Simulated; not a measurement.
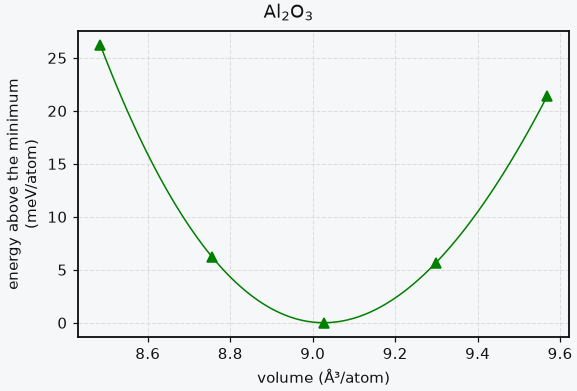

Plotted: energy above the minimum against volume for Al₂O₃, space group R3m (No. 160).

Cell as given: a = 6.034 Å, b = 6.034 Å, c = 6.034 Å, α = 28.81°, β = 28.81°, γ = 28.81°; 5 atoms.

Computed with an electronic-structure code: third-order Birch-Murnaghan fit to density functional energies at scaled volumes of the given relaxed cell, shape and atoms relaxed at each volume (as far as symmetry leaves them free); energies count from the fitted minimum; plane waves with PAW datasets, Γ-centred k mesh. Level: r2SCAN, no spin polarisation.

```json
{"setting": "wave cutoff", "value": "500 eV"}
{"setting": "k mesh", "value": "12×12×12"}
{"setting": "occupations", "value": "Gaussian"}
{"setting": "smearing width", "value": "0.02 eV"}
```

Tabulate the plotted points.

```
volume (Å³/atom)  energy above the minimum (meV/atom)
           8.485                                 26.2
           8.756                                  6.2
           9.027                                  0.0
           9.298                                  5.6
           9.568                                 21.4
```

Wall times with 5 atoms in the input, where recorded: r2SCAN fixed-volume relaxation (4 runs), 1.9 to 3.3 min each; r2SCAN cell relaxation, 4.1 min. They ran on one thread of Intel Xeon at 2.7 GHz. Each time covers all that its run computed. The hosts were shared with other jobs. The program was a development build.
